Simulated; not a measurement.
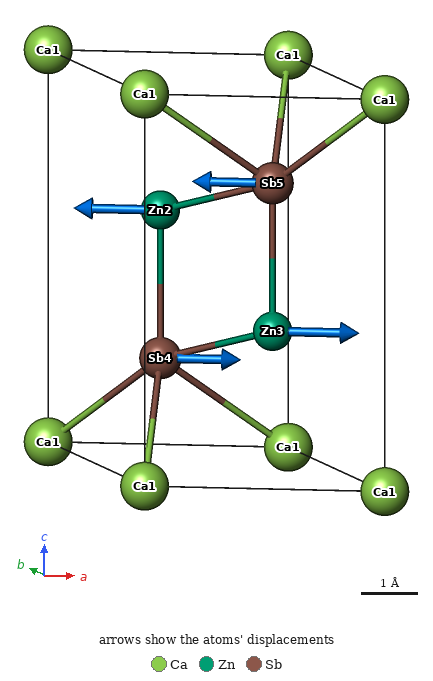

One vibrational mode of crystalline CaZn₂Sb₂ at the zone centre. The blue arrows give the relative displacements of the atoms. A ball-and-stick model of the cell of the calculation, seen from a free direction.

The calculation used DFT LDA, scalar-relativistic, plane waves, PAW.

Input file:
```yaml
crystal:
  lattice:
    - [4.3607925702, 0.0, 0.0]
    - [-2.1803962851, 3.7765571464, 0.0]
    - [0.0, 0.0, 7.2193386103]
  atoms:
    - { symbol: Ca, position: [0.0, 0.0, 0.0] }
    - { symbol: Zn, position: [0.3333333333, 0.6666666667, 0.6335391474] }
    - { symbol: Zn, position: [0.6666666667, 0.3333333333, 0.3664608526] }
    - { symbol: Sb, position: [0.3333333333, 0.6666666667, 0.2558679022] }
    - { symbol: Sb, position: [0.6666666667, 0.3333333333, 0.7441320978] }
basis:
  ecutwfc: 420
kpoints:
  mp_grid: { grid: [12, 12, 6] }
hamiltonian:
  xc: lda
scf:
  occupations: { method: fermi_dirac, width: 0.15 }
output:
  eigenvalues: true
phonons:
  method: dfpt
  eigenvectors: true
```

Run as
```bash
dft run input.yaml --threads 2 --pin off --max-ram 6144MiB --backend cpu --events-out ev --progress --plain --runs-dir out
```

The frequencies depend somewhat on the k-mesh and the smearing.

Give the symmetry, activity and frequency of this mode.

This is the E_g mode (doubly degenerate; one member of the set is drawn) at 5.2 meV, the lowest optical level, Raman-active by symmetry. The Ca atoms stay at rest; atoms of one kind move against one another, with no net shift of any sublattice; the kinetic energy is shared as Sb 60 %, Zn 40 %.

The LDA phonon run behind this took 5.2 min of wall time on 2 threads of Intel Xeon Platinum 8488C (Sapphire Rapids), with a peak memory of 3.7 GiB. The host was shared, so the time is rough. The program was a development build.
